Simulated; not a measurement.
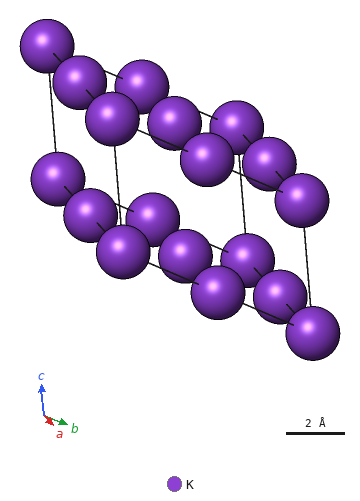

Starting frame of a dynamics run of a 4-atom cell of K (set up in Im-3m). The picture is a spheres-only view of the simulation cell, seen slightly off an axis.

The calculation used DFT, r2SCAN, PAW with the program's default frozen-core files, scalar-relativistic.

The input:
```yaml
crystal:
  lattice:
    - [-5.3951170334, 5.3951170334, 5.3951170334]
    - [5.3951170334, -5.3951170334, 5.3951170334]
    - [2.6975585167, 2.6975585167, -2.6975585167]
  atoms:
    - { symbol: K, position: [0.0, 0.0, 0.0] }
    - { symbol: K, position: [0.0, 0.5, 0.0] }
    - { symbol: K, position: [0.5, 0.0, 0.0] }
    - { symbol: K, position: [0.5, 0.5, 0.0] }
kpoints:
  mp_grid: { grid: [3, 3, 5] }
scf:
  occupations: { method: fermi_dirac, width: 0.08 }
hamiltonian:
  xc: r2scan
  pseudopotentials: { kind: paw }
output:
  forces: true
  stress: true
md:
  timestep: 3.0
  n_steps: 30
  ensemble: nve
  temperature: 1200
  initial_velocities: maxwell_boltzmann
  seed: 483982
```

Launched with:
```bash
dft run input.yaml --threads 2 --pin off --max-ram 4096MiB --backend cpu --events-out ev --progress --plain --runs-dir out
```

**What does the trajectory do?**

The mean temperature in the second half is 798 K (standard deviation 128 K). The potential energy still changes at the end, so equilibrium isn't shown. The potential energy in the second half lies on average 39.0 meV per atom above the first frame. The mean pressure there is 0.2 GPa. Root-mean-square distances from the starting positions over the second half, with the common drift of all atoms taken out: K 0.48 Å. The run lasts only 90 fs, too short to tell vibration from diffusion.

Along the run (each row but the first and the last is the mean over the interval that it begins):

| time (fs) | potential energy (meV/atom) | T (K) | p (GPa) |
| --- | --- | --- | --- |
| 0.0 | 0.0 | 1200 | 0.1 |
| 9.0 | 1.5 | 1185 | 0.1 |
| 18.0 | 4.4 | 1155 | 0.1 |
| 27.0 | 8.8 | 1110 | 0.2 |
| 36.0 | 14.5 | 1050 | 0.2 |
| 45.0 | 21.5 | 978 | 0.2 |
| 54.0 | 29.3 | 898 | 0.2 |
| 63.0 | 37.6 | 812 | 0.2 |
| 72.0 | 46.0 | 726 | 0.2 |
| 81.0 | 53.8 | 645 | 0.2 |
| 90.0 | 58.5 | 596 | 0.2 |

The paths of the atoms:

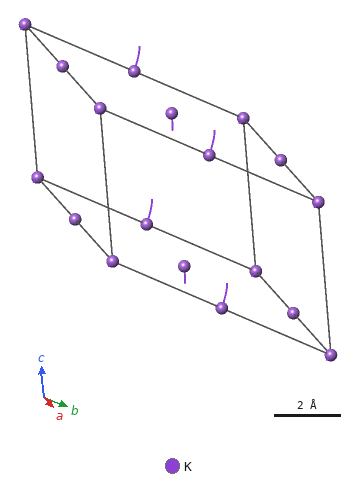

The run behind this (4 atoms in its input) needed 13 min on 2 threads of Intel Xeon Platinum 8259CL (Skylake/Cascade Lake). The host was shared, and the program was a development build.
